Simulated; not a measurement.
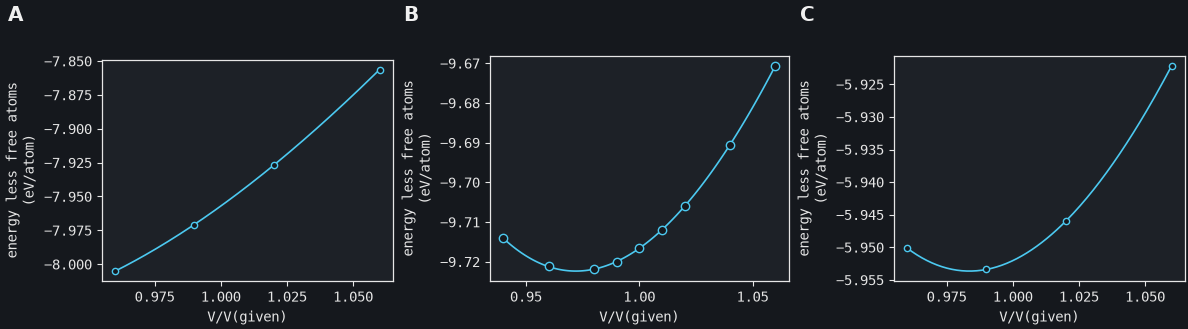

Each panel shows the energy less free atoms against V/V(given) for one of these solids: BN, F-43m (No. 216), 5.9 Å³/atom; Si, Fd-3m (No. 227), 20.0 Å³/atom; Zr, Im-3m (No. 229), 23.7 Å³/atom.

How it was computed, with an electronic-structure code: periodic Kohn-Sham DFT of a crystal at fixed atoms, scaled to the stated factor times the given cell; pressure positive in compression, energy less spherical unpolarised free atoms. Level: LDA.

> Match the panels to the solids.

A is Zr (energy less free atoms from −8.0052 eV/atom to −7.8563 eV/atom); B is BN (energy less free atoms from −9.7219 eV/atom to −9.6707 eV/atom, V0 5.74 Å³/atom, B0 404 GPa); C is Si (energy less free atoms from −5.9534 eV/atom to −5.9222 eV/atom).

For Zr, limits of the calculation: the volumes run don't bracket the minimum of the energy, so any equilibrium value is extrapolated.

Run times: 17 timed runs behind this took 5.3 to 8.6 s of wall time each (median 6.9 s), on one thread of Arm Neoverse V2 or Intel Xeon Platinum 8488C (Sapphire Rapids). The hosts were shared, so the times are rough. The program was a development build.
